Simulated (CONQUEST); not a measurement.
Converge calculation of Pd

Pd (2 atoms in the cell), computed with Kohn-Sham DFT of a periodic cell, PBEsol, PseudoDojo NC PBEsol, no spin polarisation (CONQUEST 1.3).

The structure derives from an entry of the Crystallography Open Database. It belongs to a series of runs on one base structure; here: k_mesh = [12, 12, 9].

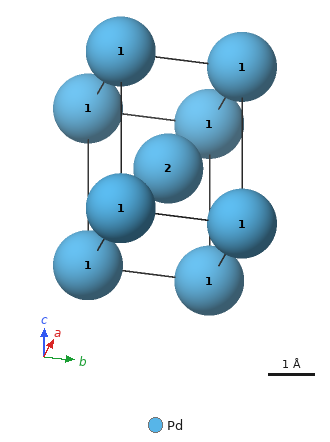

Fig. 1: The input geometry (spheres-only view of the cell of the calculation, seen at an oblique angle; atoms are numbered from 1 in the order of the input).

Summary:

- outcome: converged
- space group (tolerance 0.01 Å): P-1 (2)
- electrons treated: 36
- free energy: −7368.5525 eV
- Fermi energy of the self-consistent step: −6.187 eV
- gap on the k-point mesh: none (metallic)
- pressure: 0.00 GPa
- largest force (length of the vector): 0.709 eV/Å
- hardware: 1 thread of AMD EPYC (Zen 3), 24 GiB of memory available, shared host
- wall time: 2.8 min
- peak memory: 0.61 GiB

Input:
```
IO.Title Pd
IO.Coordinates coords.dat
IO.FractionalAtomicCoords T
IO.Iprint 2
IO.Iprint_init 1
General.NumberOfSpecies 1
General.PseudopotentialType hamann
AtomMove.TypeOfRun static
AtomMove.FullStress T
Grid.GridCutoff 120
DM.SolutionMethod diagon
Diag.MPMesh T
Diag.GammaCentred T
Diag.MPMeshX 12
Diag.MPMeshY 12
Diag.MPMeshZ 9
Diag.kT 0.00183747
minE.SCTolerance 1e-6
SC.MaxIters 100
IO.AtomChargeOutput T
%block ChemicalSpeciesLabel
1 106.420 Pd
%endblock
```

Launch command:
```bash
OMP_NUM_THREADS=1 Conquest
```

The program's output:
```
Simulation cell dimensions:     5.2020 a0 x     5.2020 a0 x     7.3567 a0

      Atomic coordinates (a0)
         Atom         X         Y         Z  Species
            1    0.0019    5.1831    0.0461        1
            2    2.6151    2.7202    3.6226        1

         Monkhorst-Pack mesh:  12 x  12 x   9 gamma-centred
        This calculation includes non-local pseudopotentials,
         with a maximum core radius of      7.49289703

    Job title: Pd
    Job to be run: static calculation

    Ground state search:
      Support functions represented with PAO basis
      1:1 PAO to SF mapping
      Non-spin-polarised electrons
      Solving for the K matrix using diagonalisation
      Using Fermi-Dirac smearing

    Integration grid size:     32 x   32 x   40

    Integration grid spacing:  0.163 a0 x 0.163 a0 x 0.184 a0

    Number of species:  1
    --------------------------------------------------------
    |   #  mass (au)  Charge (e)  SF Rad (a0)  NSF  Label  |
    --------------------------------------------------------
    |   1    106.420      18.000        7.725   19  Pd     |
    --------------------------------------------------------
          SCF tolerance:                 0.00000100
          SCF iterations:               100

    LibXC version:  6. 2. 2
    Using the GGA functional Perdew, Burke & Ernzerhof SOL
    Using the GGA functional Perdew, Burke & Ernzerhof SOL

           radial cut-off to be used is taken to be max PAO cut-off radius for this species:    7.492897

           greatest ang. mom. for making density from PAOs:  2
    Minimum blocs/proc is      640. Maximum blocs/proc is      640
    set_atom_dens: In set_atomic_density, electrons :      36.000000000000
 matrix_size & matrix_size_padH =           38          38

    Screened ion int: energy:    -220.876168543165 Ha

    new_SC_potl: Starting.  Tolerance:  0.10000E-05

    PulayMixSC: Starting Pulay mixing, A_up =  0.500 A_dn =  0.500
    PulayMixSC: Spin non-polarised calculation.
          Harris-Foulkes Energy            :      -270.813241620330814 Ha
          GroundState Energy (E-(1/2)TS)   :      -270.813912111822049 Ha
          Free Energy (E-TS)               :      -270.814582603313283 Ha
          DFT Total Energy                 :      -270.752666885936037 Ha
          Total number of electrons        :        36.000000000000504
    PulayMixSC: Pulay iteration     1 residual:              0.36916E-02
          Harris-Foulkes Energy            :      -270.789147443115667 Ha
          GroundState Energy (E-(1/2)TS)   :      -270.789867648147606 Ha
          Free Energy (E-TS)               :      -270.790587853179545 Ha
          DFT Total Energy                 :      -270.786238660861272 Ha
          Total number of electrons        :        36.000012863568720
    PulayMixSC: Pulay iteration     2 residual:              0.92721E-03
          Harris-Foulkes Energy            :      -270.787916042270012 Ha
          GroundState Energy (E-(1/2)TS)   :      -270.788634736642166 Ha
          Free Energy (E-TS)               :      -270.789353431014320 Ha
          DFT Total Energy                 :      -270.787864982932660 Ha
          Total number of electrons        :        36.000018952205266
    PulayMixSC: Pulay iteration     3 residual:              0.30826E-03
          Harris-Foulkes Energy            :      -270.787862569929587 Ha
          GroundState Energy (E-(1/2)TS)   :      -270.788585400214799 Ha
          Free Energy (E-TS)               :      -270.789308230500012 Ha
          DFT Total Energy                 :      -270.787862458118866 Ha
          Total number of electrons        :        36.000026082959401
    PulayMixSC: Pulay iteration     4 residual:              0.69101E-05
          Harris-Foulkes Energy            :      -270.787862111321601 Ha
          GroundState Energy (E-(1/2)TS)   :      -270.788584890738036 Ha
          Free Energy (E-TS)               :      -270.789307670154471 Ha
          DFT Total Energy                 :      -270.787861652473453 Ha
          Total number of electrons        :        36.000026637789006
    PulayMixSC: Pulay iteration     5 residual:              0.73373E-05
          Harris-Foulkes Energy            :      -270.787862262085298 Ha
          GroundState Energy (E-(1/2)TS)   :      -270.788585032656954 Ha
          Free Energy (E-TS)               :      -270.789307803228553 Ha
          DFT Total Energy                 :      -270.787861513009489 Ha
          Total number of electrons        :        36.000026241461242
    PulayMixSC: Pulay iteration     6 residual:              0.90381E-05
          Harris-Foulkes Energy            :      -270.787862768200455 Ha
          GroundState Energy (E-(1/2)TS)   :      -270.788585526478585 Ha
          Free Energy (E-TS)               :      -270.789308284756657 Ha
          DFT Total Energy                 :      -270.787862768026912 Ha
          Total number of electrons        :        36.000025285602021
    PulayMixSC: Pulay iteration     7 residual:              0.47704E-06
    PulayMixSC: Reached SCF tolerance of  0.47704E-06 after      7 iterations
      | Number of electrons      =        36.000025
      |* band energy as 2Tr[K.H] =       -44.440205039133033 Ha
      |  screened ion-ion energy =      -220.876168543164624 Ha
      |  Ha correction           =         1.638737619198478 Ha
      |  XC correction           =        -7.110225909254587 Ha
      | GS Energy as E-(1/2)TS   =      -270.788585526478585 Ha
      | Free Energy as E-TS      =      -270.789308284756657 Ha
      |* Harris-Foulkes energy   =      -270.787862768200455 Ha
      |* DFT total energy        =      -270.787862768026912 Ha
      |  estimated accuracy      =        -0.000000000173543 Ha

    force: Forces on atoms (Ha/a0)
    force:  Atom   X              Y              Z
    force:     1   0.0006866787   0.0071795891  -0.0115501110
    force:     2  -0.0006774284  -0.0074803525   0.0115546025

    force: Maximum force :        0.01155460(Ha/a0) on atom         2 in z direction
    force: Force Residual:        0.01369939 Ha/a0
    force: Total stress:         -0.14020947    -0.06634845     0.05282136 GPa
                            -0.06634845     0.20685610     0.57229034
                             0.05282136     0.57229034    -0.07462450
    force: Average pressure:      0.00265929 GPa

    force: Finished force
    get_E_and_F: Change in energy during last step of electronic optimisation: -0.50612E-06

    BIBLIOGRAPHY: Please consider citing the following references in the conquest.bib file

    CONQUEST:         Bowler2002pt, Miyazaki2004, Nakata2020
    Basis:            Bowler2019
    DM:               Bowler:2006xr
    Pseudopotentials: Hamann2013, Bowler2019
    XC references from LibXC:
```

File coords.dat:
```
    5.2019751461     0.0000000000     0.0000000000
    0.0000000000     5.2019751461     0.0000000000
    0.0000000000     0.0000000000     7.3567038032
2
  0.0003570000  -0.0036320000   0.0062710000 1 T T T
  0.5027040000   0.5229120000   0.4924180000 1 T T T
```

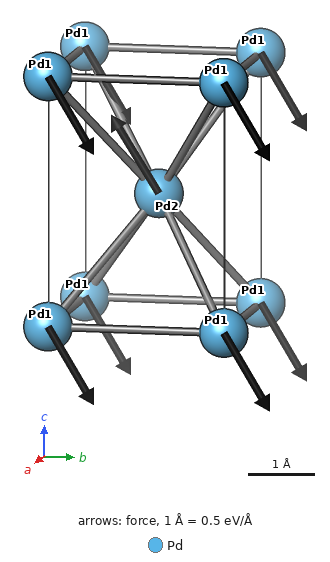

Fig. 2: Forces on the atoms as black arrows (ball-and-stick view of the cell of the calculation, seen slightly off an axis; atoms are numbered from 1 in the order of the input). The largest act on Pd2 (0.71 eV/Å); Pd1 (0.70 eV/Å). The geometry is not a stationary point of this energy.
